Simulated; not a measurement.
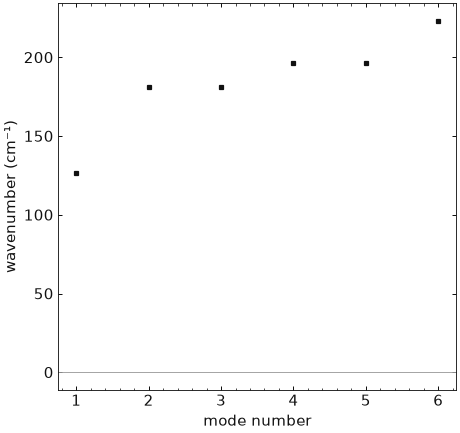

The figure shows the zone-centre optical phonon frequencies (the three acoustic modes are left out).

Method: harmonic phonon frequencies at the zone centre with atoms at rest in the given cell, without the long-range term of polar modes, the three translations left out, imaginary frequencies are negative; plane waves with PAW datasets, Γ-centred k mesh. Level: PBEsol, no spin polarisation.

For which of these solids was it computed?
A. BN, R3m (No. 160), 8.9 Å³/atom
B. TaN, P6_3mc (No. 186), 12.8 Å³/atom
C. Ti, P6/mmm (No. 191), 16.2 Å³/atom

C, Ti: modes from 126.4 to 223.3 cm⁻¹. The others give: BN, modes from 744.9 to 1367.8 cm⁻¹; TaN, modes from 82.6 to 660.7 cm⁻¹.

For TaN, limits of the calculation: metal sensitive to the k mesh.

For Ti, limits of the calculation: lies under the reference phase in this functional; metal sensitive to the k mesh.

Time and hardware: 3 timed runs behind this (PBEsol phonon) took 64 s to 4.6 min of wall time each, on one thread of various AMD EPYC, Arm Neoverse and Intel Xeon processors. The hosts were shared with other jobs. The program was a development build.
